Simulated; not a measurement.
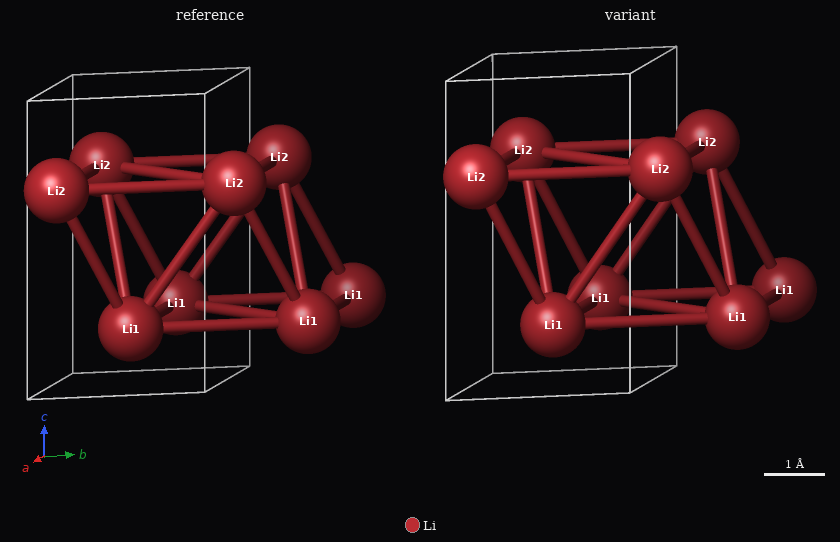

Left: a symmetric starting cell of Li. Right: the same structure after one change, at the same scale. A ball-and-stick model of the cell of the calculation, repeated 2 × 2 × 1 with one cell outlined, seen slightly off an axis.

Computed with an electronic-structure code, DFT PBE, scalar-relativistic, plane waves, PAW. (plane-wave cutoff 420 eV; k-point mesh 15 × 15 × 8; occupations gaussian; smearing width 0.1 eV; no spin polarisation)

What was changed?

The cell is strained by +6.9 % along c and +3.9 % across it (volume +15.5 %), the atoms keeping their fractional coordinates. No relaxation follows. The starting cell wasn't computed here and needn't be at equilibrium, so the pressure needn't be due to the change alone.

How do the computed properties respond?

The pressure is −2.0 GPa (not all of it need come from the change, since the unchanged cell can be under pressure at this level too). The principal stresses (compression positive) are −2.3 GPa along c and −1.8 GPa across it. All forces vanish by symmetry. Among the bonded contacts that change: Li–Li 3.114 → 3.234 to 3.302 Å. The space group stays P6_3/mmc (No. 194).

Timing: the PBE single point behind this (2 atoms in its input) took 6.8 s on one thread (processor not recorded). Command: `dft run input.yaml --threads 1 --pin off --max-ram 1331MiB --backend cpu --events-out ev --progress --plain --runs-dir out`. The program was a development build.
